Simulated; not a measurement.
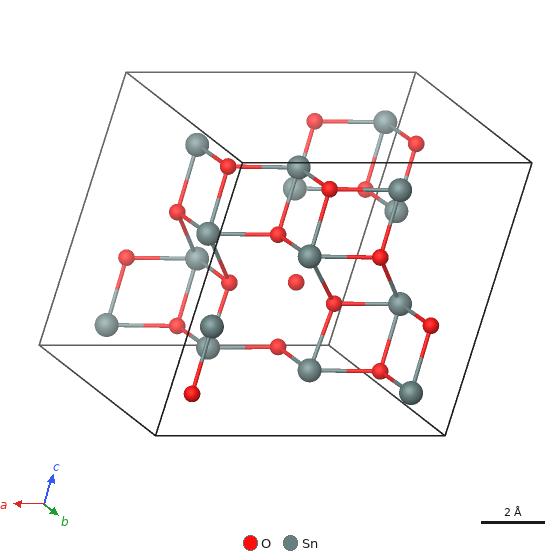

This ball-and-stick model is shown from a general direction. The lines enclose the supercell; boundary atoms appear with their images. The host is SnO, in a cell of 32 sites, and the cell is neutral.

> Which defect is modelled here, and what are its neighbours?

Oxygen on a tin site (an antisite). It has no bonds drawn to it.

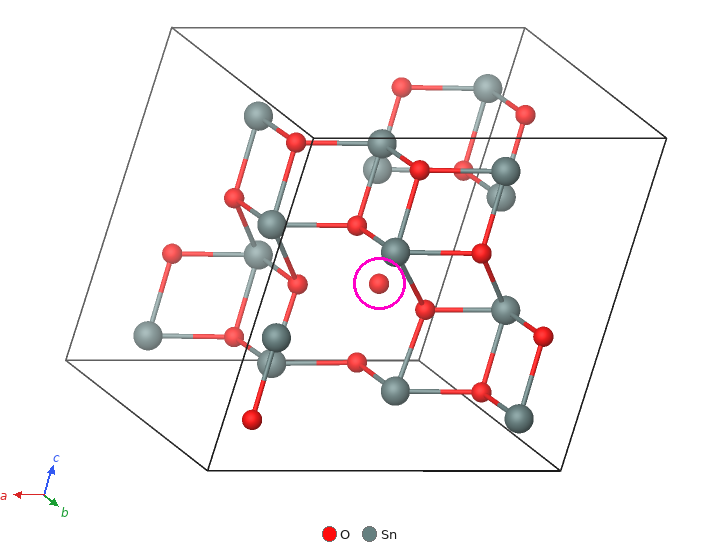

The same cell with a ring at the defect's site.

The initial geometry was a structure listed in the Materials Project, repeated into a supercell with a point defect put in. Earlier steps of the study, as a rule a relaxation of our own, may have changed the cell and positions, so they can lie some per cent off the listed ones. It was set up as input for a calculation with the program.

The PBE relaxation behind this (32 atoms in its input) was stopped at its time limit after 47 min of wall time on 4 threads of Arm Neoverse V1, with a peak memory of 2.9 GiB. The machine was shared, and the program was a development build.
